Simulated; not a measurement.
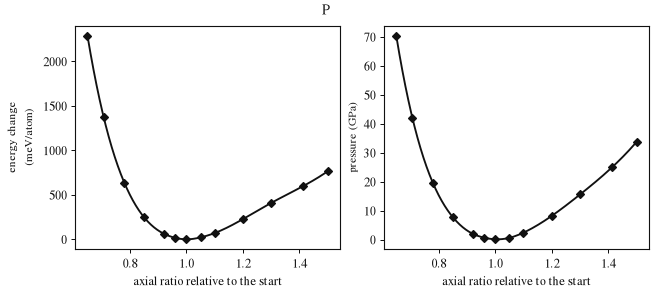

The figure shows the energy change and pressure against relative axial ratio for P, space group Pm-3m (No. 221).

Cell as given: a = 2.390 Å, b = 2.390 Å, c = 2.391 Å, α = 90.00°, β = 90.00°, γ = 90.00°; 1 atom.

Method: deformation of a crystal at fixed volume, lengths along the axis scaled against those across it, fractional coordinates fixed, by plane-wave density functional theory with PAW datasets, free energies less that of the undisturbed cell, pressure positive in compression; scalar-relativistic. Level: PBEsol with D3(BJ), no spin polarisation.

| setting | value |
| --- | --- |
| wave cutoff | 420 eV |
| k mesh | 28×28×28 |
| occupations | Gaussian |
| smearing width | 0.15 eV |
| k shift | (0, 0, 0) (mesh steps) |
| start | relaxed |
| path | tetragonal |
| axis direction | (0, 0, 1) (Cartesian unit vector) |

The numbers behind the figure:

```
axial ratio relative to the start  energy change (meV/atom)  pressure (GPa)
                            0.650                      2288            70.4
                            0.707                      1377            42.1
                            0.780                       639            19.5
                            0.850                       249             7.8
                            0.920                        63             2.1
                            0.960                        17             0.7
                            1.000                         0             0.1
                            1.050                        21             0.6
                            1.100                        71             2.4
                            1.200                       227             8.2
                            1.300                       410            15.6
                            1.414                       600            25.0
                            1.500                       766            33.7
```

Time and hardware: 13 of the runs behind this (PBEsol+D3(BJ) single point) needed 7.2 to 9.6 s of wall time each (median 8 s), on one thread of Intel Xeon Platinum 8488C (Sapphire Rapids). Launch command: `dft run input.yaml --threads 1 --pin off --max-ram 2560MiB --backend cpu --events-out ev --progress --plain --runs-dir out`. The hosts were shared with other jobs. The program was a development build.
